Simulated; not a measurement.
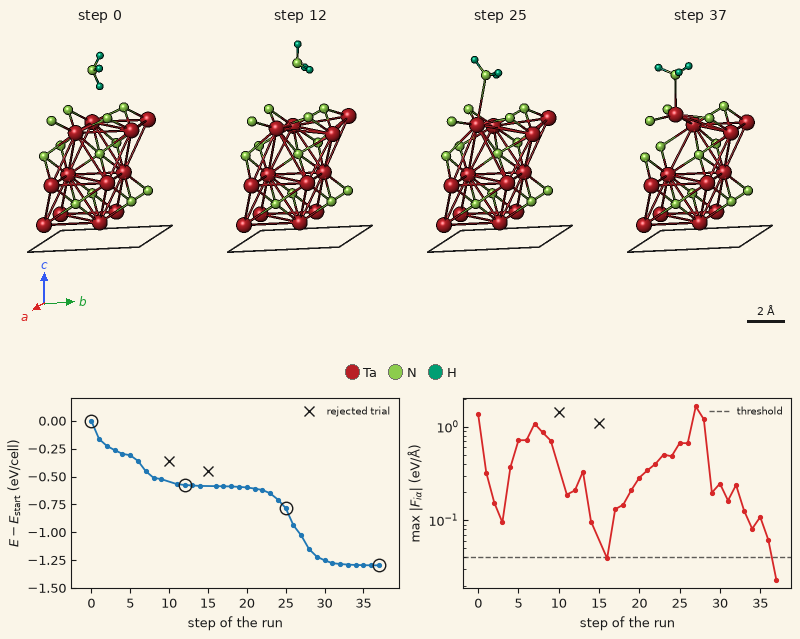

Frames of a constrained relaxation of a slab of composition Ta12H3N13 (cut from the Fm-3m phase), marked on the history of the run. Style: ball-and-stick. Shown: the cell of the calculation, outlined in the plane, without the vacuum (origin shifted), slightly off an axis.

Case: 1 NH3 a cell, upright, over a hollow Ta-N site. The slab is the (1 1 1) face of TaN with NH3 on it. 12 atoms are held fixed.

Theory: DFT PBE+D3(BJ), scalar-relativistic, plane waves, PAW.

Input file:
```yaml
crystal:
  lattice:
    - [6.2014901195, 0.0, 0.0]
    - [-3.1007450597, 5.3706479848, 0.0]
    - [0.0, 0.0, 25.934869349]
  atoms:
    - { symbol: Ta, position: [0.1666666667, 0.3333333333, 0.3084650203] }
    - { symbol: Ta, position: [0.1666666667, 0.8333333333, 0.3084650203] }
    - { symbol: Ta, position: [0.6666666667, 0.3333333333, 0.3084650203] }
    - { symbol: Ta, position: [0.6666666667, 0.8333333333, 0.3084650203] }
    - { symbol: "N", position: [0.3333333333, 0.1666666667, 0.3572747464] }
    - { symbol: "N", position: [0.3333333333, 0.6666666667, 0.3572747464] }
    - { symbol: "N", position: [0.8333333333, 0.1666666667, 0.3572747464] }
    - { symbol: "N", position: [0.8333333333, 0.6666666667, 0.3572747464] }
    - { symbol: Ta, position: [0.5, 0.5, 0.4060844725] }
    - { symbol: Ta, position: [0.5, 0.0, 0.4060844725] }
    - { symbol: Ta, position: [0.0, 0.5, 0.4060844725] }
    - { symbol: Ta, position: [0.0, 0.0, 0.4060844725] }
    - { symbol: "N", position: [0.6666666667, 0.3333333333, 0.4548720404] }
    - { symbol: "N", position: [0.6666666667, 0.8333333333, 0.4548720404] }
    - { symbol: "N", position: [0.1666666667, 0.3333333333, 0.4548720404] }
    - { symbol: "N", position: [0.1666666667, 0.8333333333, 0.4548720404] }
    - { symbol: Ta, position: [0.8333333333, 0.6666666667, 0.5087323847] }
    - { symbol: Ta, position: [0.8333333333, 0.1666666667, 0.5087323847] }
    - { symbol: Ta, position: [0.3333333333, 0.6666666667, 0.5087323847] }
    - { symbol: Ta, position: [0.3333333333, 0.1666666667, 0.5087323847] }
    - { symbol: "N", position: [0.0, 0.5, 0.5441383962] }
    - { symbol: "N", position: [0.0, 0.0, 0.5441383962] }
    - { symbol: "N", position: [0.5, 0.5, 0.5441383962] }
    - { symbol: "N", position: [0.5, 0.0, 0.5441383962] }
    - { symbol: "N", position: [0.1883564368, 0.2737266415, 0.6348078331] }
    - { symbol: H, position: [0.0801291004, 0.3096582972, 0.6604104298] }
    - { symbol: H, position: [0.3738765649, 0.3900360051, 0.6455000018] }
    - { symbol: H, position: [0.1666666667, 0.3333333333, 0.598505356] }
basis:
  ecutwfc: 420
kpoints:
  mp_grid: { grid: [4, 4, 1] }
hamiltonian:
  xc: pbe
  dispersion: d3bj
scf:
  occupations: { method: gaussian, width: 0.1 }
output:
  forces: true
  eigenvalues: true
  write_density: true
  write_potential: true
  elf: true
  volumetric_format: npy
relax:
  adjacent_minimum: "off"
  f_tol: 0.04
  max_steps: 100
  constraints: [{ sites: [0, 1, 2, 3, 4, 5, 6, 7, 8, 9, 10, 11] }]
efield:
  axis: 3
  dipole_correction: true
  ramp_width: 0.04
```

Launched with:
```bash
dft run input.yaml --threads 4 --pin off --max-ram 10240MiB --backend cpu --events-out ev --progress --plain --runs-dir out
```

> What happens along the run?

The largest move is that of H26, 2.69 Å at 82° to the normal (−c side). Largest moves by element: H 2.69 Å, N 1.38 Å, Ta 1.01 Å. The cell doesn't change. Among the contacts that change: Ta20–N25 3.541 → 2.205 Å, Ta10–Ta20 3.208 → 4.089 Å, N13–Ta20 2.271 → 3.009 Å, Ta17–Ta20 3.101 → 3.312 Å. New near contacts form, among them: Ta20–N25 (3.54 → 2.20 Å). Near contacts open, among them: N13–Ta20 (2.27 → 3.01 Å), N15–Ta20 (2.27 → 3.01 Å), N16–Ta20 (2.27 → 3.01 Å). Bond angles that change, for instance: Ta17–N23–Ta20 100.8° → 112.2°, Ta17–N21–Ta19 100.8° → 92.5°, Ta17–N21–Ta18 100.8° → 92.5°. The energy falls by 1.297 eV per cell of the calculation in 35 accepted moves (37 points after the start). The largest force component left free by the constraints goes from 1.4 to 0.023 eV/Å. The line search rejected the trial steps at points 10, 15 of the run, counted from 0. The forces were under the threshold at step 16 (counted from 0), but the run went on from there. Cost: 13 min on 4 threads of Intel(R) Xeon(R) 6975P-C (Granite Rapids), on a shared host, peak memory 3 GiB. From step 0 to 12: H28 moves most (1.11 Å), energy −0.575 eV per cell of the calculation. From step 12 to 25: H26 moves most (1.54 Å), energy −0.207 eV per cell of the calculation. From step 25 to 37: H27 moves most (1.23 Å), energy −0.514 eV per cell of the calculation.

```csv
step,"E − E(0), meV/atom","largest force component, eV/Å",note
0,0.00,1.3539,
1,-5.81,0.3234,
2,-8.03,0.1538,
3,-9.38,0.0948,
4,-10.56,0.3700,
5,-11.01,0.7168,
6,-12.82,0.7190,
7,-16.12,1.0789,
8,-18.23,0.8686,
9,-18.68,0.7110,
10,-12.83,1.4453,rejected
11,-20.26,0.1880,
13,-20.71,0.3314,
14,-20.85,0.0969,
16,-20.92,0.0391,
17,-20.97,0.1311,
19,-21.15,0.2098,
20,-21.34,0.2856,
21,-21.71,0.3420,
23,-23.21,0.5037,
24,-25.23,0.4833,
26,-33.48,0.6665,
27,-36.72,1.6499,
28,-41.08,1.2014,
30,-44.69,0.2466,
31,-45.60,0.1625,
33,-46.07,0.1265,
34,-46.18,0.0810,
36,-46.29,0.0619,
37,-46.31,0.0231,
```

Limits of the set-up: the periodic images lie only 6.2 Å apart, so the values are limited by the cell's size.
